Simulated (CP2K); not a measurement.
**Ta2N: 6 runs along one coordinate**

System: Ta2N (P-3m1, 3 atoms in the cell).
Method: Kohn-Sham DFT of a periodic cell, PBE, GTH-PBE with UZH-TZVP basis, no spin polarisation (CP2K 2026.2).

The 6 runs differ only in the geometry, by an even scaling of the cell at fixed fractional positions. The structure derives from a Materials Project entry.

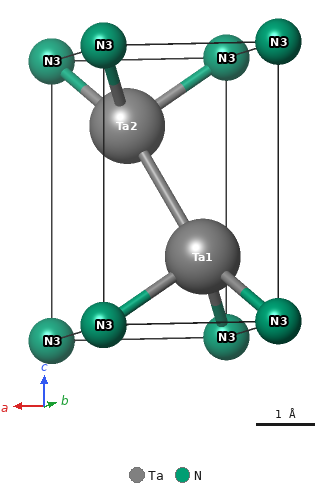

Figure 1. The structure of run 4 (ball-and-stick view of the cell of the calculation, seen at an oblique angle; atoms are numbered from 1 in the order of the input).

**Input of run 4**
```
&GLOBAL
  PROJECT ta2n_eos
  RUN_TYPE ENERGY_FORCE
  PRINT_LEVEL LOW
&END GLOBAL
&FORCE_EVAL
  METHOD QS
  STRESS_TENSOR ANALYTICAL
  &DFT
    BASIS_SET_FILE_NAME BASIS_MOLOPT_UZH
    POTENTIAL_FILE_NAME POTENTIAL_UZH
    WFN_RESTART_FILE_NAME previous-RESTART.kp
    &MGRID
      CUTOFF 450
      REL_CUTOFF 60
      NGRIDS 4
    &END MGRID
    &QS
      METHOD GPW
      EPS_DEFAULT 1.0E-10
    &END QS
    &KPOINTS
      SCHEME MONKHORST-PACK 10 10 6
      GAMMA_CENTERED T
      SYMMETRY T
      SYMMETRY_BACKEND SPGLIB
    &END KPOINTS
    &SCF
      SCF_GUESS RESTART
      EPS_SCF 1.0E-6
      MAX_SCF 100
      ADDED_MOS 18
      CHOLESKY OFF
      EPS_EIGVAL 1.0E-7
      &DIAGONALIZATION ON
        ALGORITHM STANDARD
      &END DIAGONALIZATION
      &MIXING ON
        METHOD BROYDEN_MIXING
        ALPHA 0.4
        BETA 1.5
        NBUFFER 8
      &END MIXING
      &SMEAR ON
        METHOD FERMI_DIRAC
        ELECTRONIC_TEMPERATURE 580.23
      &END SMEAR
    &END SCF
    &XC
      &XC_FUNCTIONAL PBE
      &END XC_FUNCTIONAL
    &END XC
    &PRINT
      &KPOINTS ON
      &END KPOINTS
      &MULLIKEN ON
      &END MULLIKEN
      &MO ON
        ENERGIES T
        OCCUPATION_NUMBERS T
        &EACH
          QS_SCF 0
        &END EACH
        ADD_LAST NUMERIC
      &END MO
    &END PRINT
  &END DFT
  &SUBSYS
    &CELL
      A 3.1334770837 0.0000000000 0.0000000000
      B -1.5667385418 2.7136707566 0.0000000000
      C 0.0000000000 0.0000000000 4.9020925425
      PERIODIC XYZ
    &END CELL
    &COORD
      SCALED
      Ta  0.3333333333 0.6666666667 0.2547110000
      Ta  0.6666666667 0.3333333333 0.7452890000
      N   0.0000000000 0.0000000000 0.0000000000
    &END COORD
    &KIND Ta
      BASIS_SET TZVP-MOLOPT-PBE-GTH-q13
      POTENTIAL GTH-PBE-q13
    &END KIND
    &KIND N
      BASIS_SET TZVP-MOLOPT-PBE-GTH-q5
      POTENTIAL GTH-PBE-q5
    &END KIND
    &PRINT
      &ATOMIC_COORDINATES ON
      &END ATOMIC_COORDINATES
      &CELL ON
      &END CELL
    &END PRINT
  &END SUBSYS
  &PRINT
    &FORCES ON
    &END FORCES
    &STRESS_TENSOR ON
    &END STRESS_TENSOR
  &END PRINT
&END FORCE_EVAL
```

Command:
```bash
OMP_NUM_THREADS=1 cp2k.psmp -i ta2n_eos.inp -o ta2n_eos.out
```

Run 3 differs from it as follows:
```diff
-      A 3.1334770837 0.0000000000 0.0000000000
-      B -1.5667385418 2.7136707566 0.0000000000
-      C 0.0000000000 0.0000000000 4.9020925425
+      A 3.0919691885 0.0000000000 0.0000000000
+      B -1.5459845943 2.6777238649 0.0000000000
+      C 0.0000000000 0.0000000000 4.8371565186
```

**Results, with one run withheld**

```tsv
run	volume per atom (Å³)	free energy per atom, from the lowest run given (meV)	pressure (GPa)
1	12.805	20.00	15.31
2	13.077	0.00	8.34
3	13.350	?	?
4	13.895	2.99	−8.61
5	14.167	21.65	−13.16
6	14.439	47.56	−17.24
```

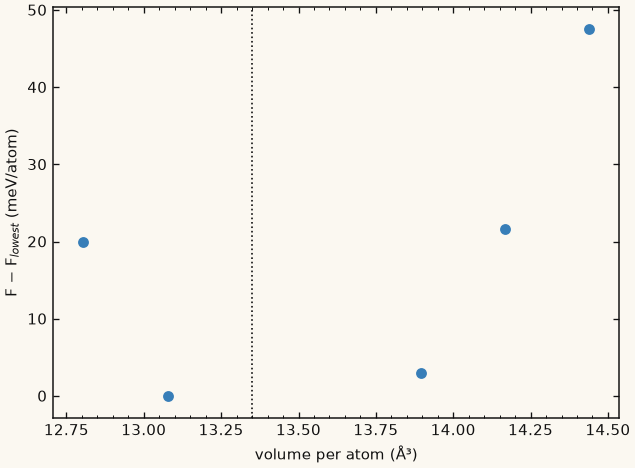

Figure 2. Free energy per atom of the runs given; the dotted line marks run 3.

What should run 3 give?

A cubic polynomial in V^(−2/3) (the Birch–Murnaghan form), fitted to the 5 runs given, misses them by at most 0.03 meV per atom. With x = V^(−2/3) − 0.17507 Å⁻², it reads F = −6.7488 − 3019.3 x + 8.5003e+05 x² + 6.0315e+05 x³ (meV per atom). At run 3 it gives −8.80 meV per atom, and the run itself gives −8.76. The slope of the fit gives a pressure −dF/dV of 2.07 GPa there, and the run prints 2.08 GPa. The fit has its minimum at 13.447 Å³ per atom, where V d²F/dV² gives 283 GPa. Cell shape and fractional positions are held, so this is the stiffness under even scaling; the relaxed bulk modulus wasn't computed.

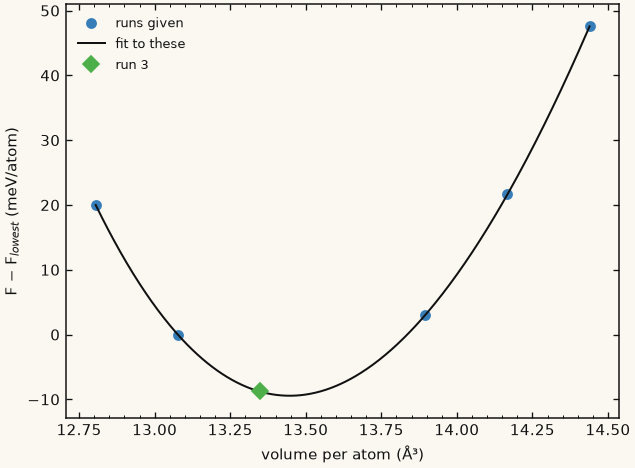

Figure 3. The fit and the withheld run.

**Some lines of the output (run 3)**
```
[...]
 CELL| Volume [angstrom^3]:                                            40.048946
 CELL_REF| Volume [angstrom^3]:                                        40.048946
                        Smear method:                                FERMI_DIRAC
  Step     Update method      Time    Convergence         Total energy    Change
  Fermi energy:                                                 0.54112789950745
  Total energy:                                              -126.40284956653734
  Total energy (extrapolated to T->0):                       -126.40260915455110
 MO| E(Fermi):            0.541128 a.u.         14.724839 eV
```

Notes: Spin–orbit coupling is left out, which matters for Ta. The cell holds an odd number of electrons but the run has no spin polarisation, so it comes out as a metal.

Time and hardware: 6 timed runs behind this (PBE single point; inputs of 3 atoms) needed 1.8 to 2.2 min of wall time each (median 2 min), on one thread of Arm Neoverse V1. The hosts were shared, so the times are rough.
